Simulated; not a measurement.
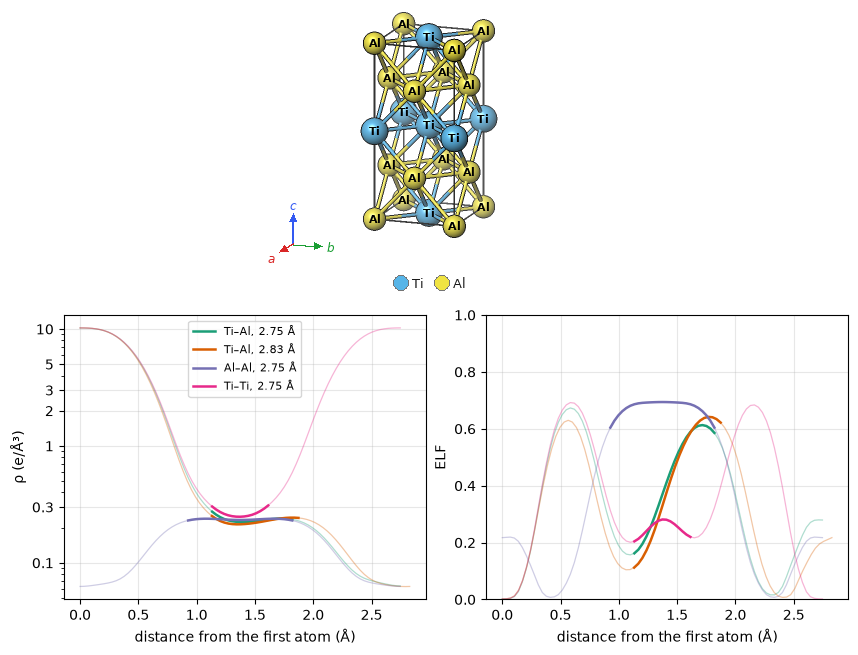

*Ti3Al5. Valence charge density (pseudo) and electron localisation function along straight lines between neighbouring atoms. Thin, pale parts lie inside the atomic spheres. The structure is drawn too.*

Space group P4/mmm; a cell that goes back to a database of computed crystals (as listed there, or changed since), not necessarily the ambient phase; computed without spin polarisation.

Method: DFT PBEsol, scalar-relativistic, plane waves, PAW.

The density is the valence pseudo-density of a PAW calculation; it isn't the true density close to the nuclei.

The calculation's input:

```
crystal:
  lattice:
    - [3.89538318, 0.0, 0.0]
    - [0.0, 3.89538318, 0.0]
    - [0.0, 0.0, 8.32602421]
  atoms:
    - { symbol: Ti, position: [0.0, 0.0, 0.5] }
    - { symbol: Ti, position: [0.5, 0.5, 0.0] }
    - { symbol: Ti, position: [0.5, 0.5, 0.5] }
    - { symbol: Al, position: [0.0, 0.5, 0.25048797] }
    - { symbol: Al, position: [0.0, 0.5, 0.74951203] }
    - { symbol: Al, position: [0.5, 0.0, 0.25048797] }
    - { symbol: Al, position: [0.5, 0.0, 0.74951203] }
    - { symbol: Al, position: [0.0, 0.0, 0.0] }
basis:
  ecutwfc: 420
kpoints:
  mp_grid: { grid: [10, 10, 4] }
hamiltonian:
  xc: pbesol
scf:
  occupations: { method: gaussian, width: 0.1 }
output:
  forces: true
  stress: true
  eigenvalues: true
  write_density: true
  write_potential: true
  elf: true
  volumetric_format: npy
relax:
  adjacent_minimum: "off"
  f_tol: 0.005
  max_steps: 80
  cell: { stress_tol: 0.05 }
```

Command:

```sh
dft run input.yaml --threads 2 --pin off --max-ram 5120MiB --backend cpu --events-out ev --progress --plain --runs-dir out
```

Below, planes, directions and counts refer to the conventional cell (a = 3.88 Å, b = 3.88 Å, c = 8.30 Å, α = 90.00°, β = 90.00°, γ = 90.00°).

The fields are those of the run's last geometry, not of the input's.

> What can be read from the curves?

Ti–Al (2.75 Å): ρ is about 0.22 e/Å³ halfway; the ELF is about 0.35 at the midpoint.
Ti–Al (2.83 Å): ρ at the midpoint is about 0.21 e/Å³; the ELF is about 0.40 at the midpoint.
Al–Al (2.75 Å): ρ at the midpoint is about 0.23 e/Å³; the ELF peaks at about 0.70 between the atoms.
Ti–Ti (2.75 Å): ρ at the midpoint is about 0.25 e/Å³; the ELF is about 0.30 at the midpoint: no shared electron pair shows on this line.

A run of the PBEsol cell relaxation behind this (8 atoms in its input) needed 32 s of wall time on 2 threads of Arm Neoverse V2, with a peak memory of 0.53 GiB. The host was shared, so the time is rough. The program was a development build.
